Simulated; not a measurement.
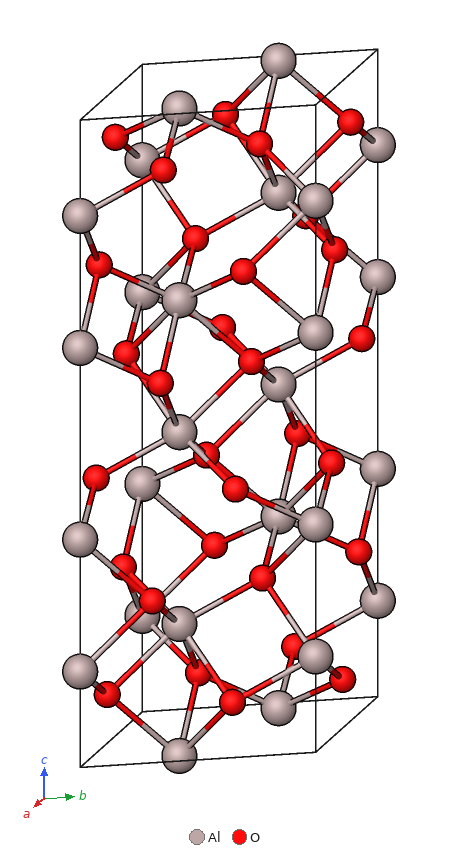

An orthographic ball-and-stick view of the structure, slightly off an axis. The conventional unit cell is drawn as a box. Cell: a = 4.759 Å, b = 4.759 Å, c = 12.995 Å, α = 90.00°, β = 90.00°, γ = 120.00°.

Describe this structure.

Chemical formula Al₂O₃. The structure has R-3c (No. 167) symmetry and a rhombohedral (trigonal R) lattice. This arrangement goes by the name corundum. Atoms per cell: 30 (12 Al, 18 O). About every Al there are six O in a distorted octahedral arrangement at about 1.9 to 2.0 Å. The coordination shell of O holds four Al at about 1.9 to 2.0 Å. Not all metal-metal contacts are counted. The bonds build a three-dimensional framework.

Provenance: a structure listed in the Materials Project. Earlier steps of the study, as a rule a relaxation of our own, may have changed the cell and positions, so they can lie some per cent off the listed ones. It went into a calculation with the program.

At this level of theory the run's own cell isn't at rest (compressed, at 8 GPa), so its distances can differ from those at equilibrium, the more so the softer the solid.

Run time: the PBE band structure behind this (10 atoms in its input) took 2.7 s of wall time on 4 threads of Arm Neoverse V2, with a peak memory of 0.41 GiB. Launch command: `dft run input.yaml --threads 4 --pin off --max-ram 6451MiB --backend cpu --events-out ev --progress --plain --runs-dir out`. The host was shared with other jobs. The program was a development build.
